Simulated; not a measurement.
# Geometry relaxation, with input and output: Zr16BO32 (part 4 of 4)

Zr16BO32 (defect cell, 49 atoms in the cell); DFT PBE, scalar-relativistic, plane waves, PAW, spin-polarised; cutoff 420 eV, 2×2×2 k-mesh, Gaussian smearing of 0.05 eV, collinear spins. The structure derives from an entry of the Crystallography Open Database. The run did not end well.

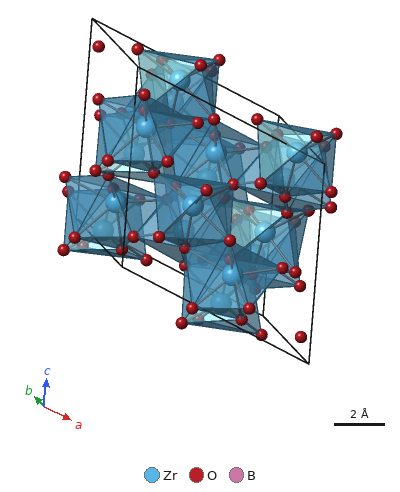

*The geometry at step 23 of the log (polyhedral view of the cell of the calculation, seen slightly off an axis; polyhedra are completed across the faces of the cell).*

### Trajectory as extended XYZ, continued
```
49
Lattice="4.3009 -5.2023 5.2552 -4.3009 -5.2023 -5.2552 5.9965 5.2023 -5.2552" Properties=species:S:1:pos:R:3:forces:R:3 step=15 energy=-85335.56304 accepted=F
Zr   -3.0967   -4.9804   -4.1343   -0.2062  -0.3260  -0.0547
Zr    2.0679    0.2436   -4.1484   -0.1181  -0.0931  -0.0662
Zr    1.1951   -5.0084    1.1524    0.1822  -0.0957  -0.0364
Zr    2.1000   -5.0046   -4.1580    0.0069  -0.0374  -0.1398
Zr    4.2924   -2.3769   -3.7227    0.0392   0.0953   0.0585
Zr    3.5000   -2.3587    1.5192    0.0430  -0.0630  -0.0817
Zr    4.3017    2.7705   -3.7905    0.0329   0.0908   0.2608
Zr   -0.7594   -2.4263   -3.8605   -0.8180   0.1835   1.0305
Zr    3.8552   -0.2323   -1.1047    0.2319  -0.1250  -0.0220
Zr    4.7523   -0.1969   -6.3622   -0.0353  -0.1536  -0.0173
Zr    3.7607   -5.2950   -1.0197    0.2287  -0.2193  -0.1440
Zr    9.0744   -0.2741   -1.1287   -0.0937   0.0634  -0.0550
Zr    6.8000   -2.8206   -1.5557   -0.1431   0.0053   0.0068
Zr    1.6944   -7.9973   -1.5037   -0.3022  -0.0896  -0.0414
Zr    2.7097   -2.8570   -6.7754   -0.3098  -0.2181   0.0617
Zr    1.6256   -2.8227   -1.5236   -0.0038   0.3271   0.1226
O     3.6098   -1.2858   -7.9885   -0.1231   0.1337  -0.1190
O     2.7013   -1.2456   -2.7472   -0.0406  -0.0870   0.0001
O     7.8430   -1.2696   -2.7177    0.0451  -0.0430  -0.0711
O     2.8210   -6.4522   -2.6971    0.1681  -0.1000  -0.1457
O    -1.6153   -3.9520   -5.1414    0.5291   0.4348  -0.0915
O     3.6329    1.3484   -5.1662    0.0843   0.0741   0.0302
O     2.7726   -3.8245    0.1072   -0.0391  -0.0817   0.0653
O     3.6867   -3.8920   -5.1408   -0.0607   0.0406   0.0321
O     3.2530    1.2525   -2.5126    0.1470   0.2765  -0.1282
O    -1.9442   -3.9584   -2.5271    0.0810  -0.0578  -0.0102
O     3.2146   -3.9145   -2.5233   -0.0403   0.0157  -0.0148
O     2.4663   -3.9739    2.7274    0.0360  -0.0497  -0.1633
O     2.3212   -1.3527   -0.1022   -0.1781  -0.0035   0.0252
O     3.1822   -1.3420   -5.3656    0.1036   0.1292   0.0308
O     2.1420   -6.4808   -0.0993   -0.0264  -0.0097   0.1527
O     7.4475   -1.3493   -0.1164   -0.0108  -0.1163   0.0915
O     6.0277   -3.4490   -3.4697   -0.0028   0.0101  -0.0504
O     5.3038   -3.3350    1.7497   -0.0106  -0.0769   0.0906
O     6.0717    1.7615   -3.4245   -0.2000   0.3039   0.0849
O     0.8982   -3.5498   -3.3917   -0.0696  -0.0530  -0.1443
O     5.4173   -0.7959   -4.3713    0.0600  -0.0631  -0.0095
O     4.6424   -0.8328    0.8242    0.0681   0.0743  -0.0016
O     5.4654    4.3144   -4.4208    0.0919  -0.0893   0.1546
O     0.2283   -0.6262   -4.3166   -0.0648   0.0216   0.2590
O     5.0263   -1.7823   -1.7711   -0.0835   0.0630  -0.0701
O    -0.0877   -6.9503   -1.7974    0.0307   0.0971   0.1449
O     0.8791   -1.7834   -6.9410   -0.4212   0.4380   0.1550
O    -0.0908   -1.7753   -1.8231    0.0945  -0.0529  -0.1139
O     5.6069   -4.4068   -0.8618    0.3154   0.2738  -0.0658
O     0.4637   -9.5519   -0.8650    0.0394  -0.0006   0.0659
O     1.3008   -4.3276   -6.1194    0.2680  -0.1990   0.1414
O     0.4518   -4.3230   -0.7894    0.0026  -0.0310   0.0179
B     0.4482   -2.3127   -5.7676    0.4719  -0.6159  -1.2253
49
Lattice="4.3009 -5.2023 5.2552 -4.3009 -5.2023 -5.2552 5.9965 5.2023 -5.2552" Properties=species:S:1:pos:R:3:forces:R:3 step=19 energy=-85336.19924
Zr   -3.0994   -4.9783   -4.1370   -0.0810  -0.0378   0.0211
Zr    2.0405    0.2296   -4.1456   -0.0460  -0.0561  -0.0884
Zr    1.2242   -5.0025    1.1427    0.0441   0.0207  -0.0002
Zr    2.1044   -4.9923   -4.1283    0.2737  -0.1037   0.3189
Zr    4.2981   -2.3672   -3.7204    0.0153  -0.0006  -0.0322
Zr    3.5195   -2.3652    1.5081   -0.0303  -0.0998  -0.0297
Zr    4.3074    2.7799   -3.7908    0.0522   0.0005   0.1235
Zr   -0.7731   -2.3898   -3.8266   -0.0387   0.0282   0.0254
Zr    3.8091   -0.2375   -1.1085   -0.2482  -0.2060  -0.0697
Zr    4.7602   -0.1834   -6.3553   -0.0313   0.0325  -0.0146
Zr    3.8156   -5.3799   -0.9972    0.1841  -0.2960  -0.0754
Zr    9.0705   -0.2660   -1.1316   -0.0978  -0.0250  -0.0351
Zr    6.8017   -2.8137   -1.5489    0.0033  -0.0695  -0.0019
Zr    1.6905   -8.0012   -1.5023   -0.1261  -0.0464  -0.0239
Zr    2.7417   -2.7930   -6.8112   -0.0673   0.1058  -0.2792
Zr    1.6373   -2.8304   -1.5151    0.0082  -0.0198   0.0215
O     3.6183   -1.2603   -8.0071    0.0617   0.0404  -0.0273
O     2.6889   -1.2687   -2.7437    0.0076   0.0177   0.0281
O     7.8393   -1.2724   -2.7104    0.0017   0.0276  -0.0121
O     2.8216   -6.4623   -2.6933   -0.0533   0.0923  -0.1167
O    -1.5929   -3.9352   -5.1267   -0.0039  -0.0255  -0.0825
O     3.6383    1.3689   -5.1743    0.0148  -0.0157   0.0168
O     2.7974   -3.8383    0.0904    0.0063   0.0498   0.0938
O     3.6504   -3.8791   -5.1548   -0.1237   0.0057   0.0388
O     3.2481    1.2474   -2.5396    0.0332  -0.0641   0.0525
O    -1.9391   -3.9488   -2.5271   -0.0069  -0.0063   0.0366
O     3.2340   -3.9457   -2.5023   -0.0397  -0.0145  -0.0271
O     2.4794   -3.9782    2.7059    0.0791   0.0551  -0.0459
O     2.3056   -1.3538   -0.0970    0.0251   0.0264  -0.0409
O     3.2056   -1.3111   -5.3625   -0.0120   0.0431   0.0587
O     2.1650   -6.4995   -0.0822    0.0705  -0.0283  -0.0045
O     7.4152   -1.3168   -0.1168    0.0034  -0.0087   0.0014
O     6.0229   -3.4471   -3.4647   -0.0242   0.0321   0.0243
O     5.3113   -3.3204    1.7509    0.0271   0.0515   0.0370
O     6.0837    1.7680   -3.4404    0.0646  -0.0576   0.0598
O     0.9072   -3.5198   -3.4034    0.0532  -0.0770  -0.0492
O     5.4470   -0.8102   -4.3710   -0.0078  -0.0185  -0.0153
O     4.6610   -0.8232    0.8052    0.0188   0.1136  -0.1240
O     5.4569    4.3277   -4.4106    0.0662   0.0565  -0.0136
O     0.1616   -0.5596   -4.1991    0.1005  -0.0003  -0.0383
O     5.0366   -1.7402   -1.7722   -0.0642   0.1555  -0.0006
O    -0.0960   -6.9561   -1.7862    0.0098   0.0128   0.0014
O     0.8379   -1.8398   -7.0123   -0.0868   0.1213   0.1922
O    -0.1057   -1.8032   -1.7847    0.0413   0.0080   0.0266
O     5.6309   -4.4311   -0.8621    0.0817   0.1027   0.0149
O     0.4769   -9.5665   -0.8607    0.0250   0.0461  -0.0138
O     1.1314   -4.0967   -6.0720   -0.2694   0.7832   0.1045
O     0.4733   -4.3455   -0.7984    0.0413   0.0111   0.0260
B     0.5007   -2.6470   -5.8926    0.0440  -0.7621  -0.0615
49
Lattice="4.3009 -5.2023 5.2552 -4.3009 -5.2023 -5.2552 5.9965 5.2023 -5.2552" Properties=species:S:1:pos:R:3:forces:R:3 step=23 energy=-85336.32046
Zr   -3.1133   -4.9712   -4.1309    0.0447   0.0185  -0.0445
Zr    2.0502    0.2248   -4.1556   -0.0067   0.0947   0.0538
Zr    1.2392   -5.0055    1.1336    0.0441  -0.0583  -0.0452
Zr    2.1267   -5.0033   -4.0973   -0.0157  -0.0387   0.0771
Zr    4.2977   -2.3626   -3.7278   -0.0233   0.0176  -0.0134
Zr    3.5368   -2.3595    1.4891    0.0273  -0.0485   0.0306
Zr    4.3134    2.7749   -3.7789   -0.0532  -0.0893  -0.0242
Zr   -0.7912   -2.3983   -3.7967    0.0437   0.0045  -0.2651
Zr    3.7800   -0.2527   -1.1158   -0.0469  -0.0308   0.0729
Zr    4.7557   -0.1856   -6.3549    0.0739   0.0473   0.0232
Zr    3.8324   -5.4250   -0.9928   -0.0701  -0.0144   0.0835
Zr    9.0577   -0.2652   -1.1288    0.0484  -0.0617  -0.0239
Zr    6.7912   -2.8107   -1.5381    0.0256  -0.0025   0.0173
Zr    1.6777   -8.0113   -1.5052    0.0409   0.0569   0.0645
Zr    2.7682   -2.8059   -6.8577   -0.1679  -0.0081   0.0836
Zr    1.6428   -2.8471   -1.5139   -0.0240   0.0295  -0.0057
O     3.6349   -1.2527   -8.0165   -0.0674   0.0209   0.0123
O     2.6882   -1.2782   -2.7469    0.0110  -0.0126  -0.0109
O     7.8507   -1.2654   -2.7108   -0.0292   0.0415   0.0211
O     2.8250   -6.4629   -2.7024    0.0680  -0.0352   0.0186
O    -1.6030   -3.9502   -5.1189    0.0635  -0.0157  -0.0450
O     3.6492    1.3684   -5.1656    0.0307   0.0059   0.0108
O     2.8041   -3.8476    0.0967    0.0441   0.0038  -0.0035
O     3.6219   -3.8865   -5.1610   -0.0867   0.0367  -0.0328
O     3.2494    1.2391   -2.5371    0.0844  -0.0001   0.0359
O    -1.9455   -3.9341   -2.5150   -0.0373  -0.0679   0.0231
O     3.2395   -3.9529   -2.4939    0.0260  -0.0163   0.0036
O     2.5222   -3.9615    2.6894    0.0543  -0.0439  -0.0416
O     2.3064   -1.3621   -0.1060   -0.0328   0.0352  -0.0094
O     3.1864   -1.3219   -5.3672   -0.0808  -0.0685  -0.0319
O     2.1532   -6.4991   -0.0789    0.0673  -0.0209   0.0192
O     7.4195   -1.3210   -0.1078    0.0108   0.0169  -0.0428
O     6.0109   -3.4496   -3.4476   -0.0075  -0.0122   0.0087
O     5.3215   -3.3242    1.7551   -0.0198  -0.0031  -0.0270
O     6.0794    1.7354   -3.4045   -0.0217   0.0662   0.0455
O     0.9018   -3.5341   -3.3966   -0.0035   0.0460  -0.0693
O     5.4549   -0.8291   -4.4008   -0.0010   0.0133   0.0048
O     4.6853   -0.8237    0.7598   -0.0013   0.0097  -0.0097
O     5.4652    4.3154   -4.4124    0.0234  -0.0128   0.0483
O     0.1957   -0.5948   -4.2164    0.0255  -0.0351  -0.0479
O     5.0553   -1.6823   -1.8046    0.0386  -0.0038  -0.0007
O    -0.0737   -6.9233   -1.8135   -0.0684   0.0554  -0.0146
O     0.8637   -1.8270   -6.9713   -0.1006   0.1532   0.0131
O    -0.0900   -1.7841   -1.7869   -0.0107   0.0079   0.0266
O     5.6263   -4.3964   -0.8515    0.0286   0.0035  -0.0154
O     0.4533   -9.5372   -0.8393   -0.0567  -0.0802   0.0202
O     1.0665   -3.9902   -6.0352    0.0946   0.0857   0.0253
O     0.4612   -4.3254   -0.7784   -0.0340  -0.0153  -0.0152
B     0.4167   -2.6921   -5.9264    0.0476  -0.0744  -0.0036
49
Lattice="4.3009 -5.2023 5.2552 -4.3009 -5.2023 -5.2552 5.9965 5.2023 -5.2552" Properties=species:S:1:pos:R:3:forces:R:3 step=26 energy=-85336.31911 accepted=F
Zr   -3.1154   -4.9773   -4.1289    0.0426   0.0227  -0.0869
Zr    2.0663    0.2378   -4.1579    0.0213  -0.1570   0.0425
Zr    1.2309   -5.0081    1.1319   -0.0905   0.0283  -0.0845
Zr    2.1256   -5.0099   -4.0752   -0.0295   0.1654  -0.0733
Zr    4.2866   -2.3662   -3.7284    0.0087   0.0348  -0.0744
Zr    3.5468   -2.3721    1.5041   -0.0053   0.1577  -0.0344
Zr    4.3002    2.7685   -3.7876    0.0746   0.0436  -0.0009
Zr   -0.8049   -2.3985   -3.8126   -0.0759  -0.0539   0.0062
Zr    3.7824   -0.2625   -1.1037    0.0182   0.0457   0.0119
Zr    4.7552   -0.1978   -6.3597   -0.0500  -0.0860   0.0785
Zr    3.8257   -5.4165   -0.9823   -0.0166  -0.0145   0.0584
Zr    9.0679   -0.2785   -1.1263    0.0412   0.1048   0.1500
Zr    6.7942   -2.8081   -1.5447   -0.0504  -0.0333   0.0254
Zr    1.7066   -8.0152   -1.4982   -0.2719   0.0391   0.0811
Zr    2.7782   -2.8247   -6.8609   -0.1106   0.1511   0.1266
Zr    1.6357   -2.8366   -1.5160    0.0471  -0.0352  -0.0009
O     3.6267   -1.2686   -8.0110   -0.0874  -0.0057   0.0366
O     2.6973   -1.2699   -2.7338   -0.0033   0.0032  -0.0419
O     7.8430   -1.2547   -2.7106    0.0931  -0.0498  -0.0040
O     2.8241   -6.4661   -2.6930    0.1026  -0.0174   0.0239
O    -1.5880   -3.9570   -5.1219   -0.0758  -0.1090   0.0733
O     3.6623    1.3560   -5.1728    0.0104   0.0639  -0.0086
O     2.8039   -3.8505    0.1116    0.0260  -0.0157  -0.0809
O     3.5992   -3.8961   -5.1651    0.0341  -0.1465  -0.1016
O     3.2886    1.2411   -2.5369    0.0570   0.0819   0.0896
O    -1.9546   -3.9500   -2.5212    0.0424   0.0688  -0.0327
O     3.2417   -3.9491   -2.4902    0.0371  -0.0236   0.0928
O     2.5311   -3.9689    2.6877   -0.0789  -0.0349   0.0404
O     2.3056   -1.3627   -0.1007   -0.0023  -0.0173   0.0017
O     3.1414   -1.3562   -5.3685    0.1096   0.1533   0.0203
O     2.1346   -6.5028   -0.0554    0.1092  -0.0249  -0.1033
O     7.4225   -1.3211   -0.1087   -0.0456  -0.0293   0.0191
O     6.0035   -3.4504   -3.4534    0.0223  -0.0049   0.0358
O     5.3334   -3.3370    1.7683   -0.0555   0.0340  -0.0017
O     6.0722    1.7402   -3.3850    0.0598  -0.0541  -0.0684
O     0.9316   -3.4723   -3.4354   -0.1046  -0.0224   0.0228
O     5.4355   -0.8188   -4.4075   -0.0374  -0.0167   0.0210
O     4.6884   -0.8134    0.7597   -0.0086  -0.0578   0.0476
O     5.4703    4.3074   -4.4100   -0.0389  -0.0543   0.0566
O     0.2247   -0.6364   -4.2411   -0.0248   0.0259  -0.0050
O     5.0711   -1.6642   -1.8127    0.0469  -0.0347  -0.0001
O    -0.0672   -6.9242   -1.8165    0.1047  -0.0803  -0.0016
O     0.8889   -1.7843   -6.9489   -0.2929  -0.1124  -0.0986
O    -0.1048   -1.7985   -1.7791    0.0089  -0.0703  -0.1059
O     5.6212   -4.3688   -0.8391   -0.0408  -0.0089  -0.0202
O     0.4584   -9.5501   -0.8355    0.0208   0.0339  -0.0358
O     1.0691   -3.9199   -6.0067   -0.1269   0.0051  -0.0779
O     0.4688   -4.3408   -0.8041    0.0074   0.0217   0.0175
B     0.3345   -2.6817   -5.9995    0.5784   0.0856  -0.0364
49
Lattice="4.3009 -5.2023 5.2552 -4.3009 -5.2023 -5.2552 5.9965 5.2023 -5.2552" Properties=species:S:1:pos:R:3:forces:R:3 step=30 energy=-85336.35557
Zr   -3.1158   -4.9734   -4.1316    0.0067  -0.0078  -0.0136
Zr    2.0602    0.2330   -4.1481   -0.0038   0.0126   0.0106
Zr    1.2351   -5.0094    1.1277   -0.0208   0.0211  -0.0076
Zr    2.1287   -5.0062   -4.0804    0.0137  -0.0010   0.0062
Zr    4.2910   -2.3647   -3.7316    0.0177  -0.0046  -0.0179
Zr    3.5373   -2.3604    1.4979   -0.0028   0.0108  -0.0026
Zr    4.3066    2.7677   -3.7835   -0.0262   0.0065  -0.0072
Zr   -0.8046   -2.4013   -3.8066    0.0332  -0.0304  -0.1382
Zr    3.7817   -0.2569   -1.1058   -0.0252   0.0161   0.0147
Zr    4.7505   -0.1891   -6.3537   -0.0183   0.0012   0.0160
Zr    3.8302   -5.4178   -0.9831   -0.0153   0.0232   0.0165
Zr    9.0626   -0.2790   -1.1247    0.0034   0.0213   0.0433
Zr    6.7900   -2.8105   -1.5406   -0.0105   0.0032   0.0180
Zr    1.6778   -8.0133   -1.5005   -0.0547  -0.0167   0.0056
Zr    2.7818   -2.8151   -6.8638    0.0177  -0.0037  -0.0123
Zr    1.6388   -2.8412   -1.5175    0.0184  -0.0095   0.0154
O     3.6179   -1.2571   -8.0096   -0.0361  -0.0009   0.0118
O     2.6968   -1.2730   -2.7393    0.0087  -0.0025  -0.0100
O     7.8478   -1.2608   -2.7137    0.0240  -0.0110  -0.0056
O     2.8321   -6.4658   -2.6932    0.0155   0.0077   0.0222
O    -1.5995   -3.9557   -5.1214    0.0315   0.0057  -0.0237
O     3.6580    1.3605   -5.1672    0.0053  -0.0148  -0.0125
O     2.8068   -3.8483    0.1021    0.0139  -0.0056  -0.0040
O     3.6075   -3.8967   -5.1696   -0.0126  -0.0239  -0.0149
O     3.2797    1.2491   -2.5243    0.0149   0.0085   0.0155
O    -1.9506   -3.9427   -2.5198    0.0063   0.0137   0.0069
O     3.2444   -3.9508   -2.4886    0.0209   0.0122  -0.0032
O     2.5268   -3.9705    2.6863   -0.0183  -0.0049   0.0001
O     2.3026   -1.3607   -0.1029   -0.0021  -0.0004  -0.0105
O     3.1558   -1.3422   -5.3676   -0.0465  -0.0003   0.0035
O     2.1510   -6.5066   -0.0694    0.0321  -0.0100  -0.0208
O     7.4175   -1.3229   -0.1079   -0.0143   0.0030  -0.0072
O     6.0051   -3.4506   -3.4502    0.0048   0.0026   0.0104
O     5.3237   -3.3295    1.7631   -0.0076   0.0035   0.0025
O     6.0833    1.7401   -3.3975    0.0212  -0.0070  -0.0004
O     0.9192   -3.4954   -3.4235   -0.0262   0.0145  -0.0286
O     5.4413   -0.8214   -4.4049    0.0074   0.0068   0.0131
O     4.6858   -0.8127    0.7617    0.0006   0.0023   0.0052
O     5.4670    4.3075   -4.4076    0.0043   0.0023   0.0015
O     0.2144   -0.6223   -4.2314    0.0155   0.0175   0.0071
O     5.0667   -1.6704   -1.8092    0.0129  -0.0052  -0.0040
O    -0.0789   -6.9244   -1.8132    0.0422  -0.0373  -0.0135
O     0.8705   -1.8056   -6.9641   -0.0350  -0.0248   0.0461
O    -0.0987   -1.7958   -1.7871    0.0019  -0.0182  -0.0111
O     5.6259   -4.3833   -0.8431   -0.0038  -0.0024  -0.0010
O     0.4484   -9.5449   -0.8367   -0.0045   0.0090  -0.0166
O     1.0855   -3.9406   -6.0231    0.0276   0.0069   0.0676
O     0.4666   -4.3368   -0.7962   -0.0060  -0.0121  -0.0076
B     0.3884   -2.6871   -5.9686   -0.0317   0.0226   0.0345
```

### What the run reported

| quantity | value |
| --- | --- |
| outcome | not converged |
| hardware | 4 threads of Arm Neoverse V2, 24 GiB of memory available, shared host |
| wall time | 26 min (CPU time 1.7 h) |
| peak memory | 3.8 GiB |

### What went wrong

The run did not converge: “geometry relaxation did not converge after 30 steps: max|allowed force component| = 1.38e-1 eV/Å (threshold 5.0e-2). Raise `relax.max_steps` over both its present limit and 30, loosen `relax.f_tol`, or start from a geometry closer to equilibrium …” Its last values aren't those of a finished run. Warnings of the run: starting moments were lost or changed.
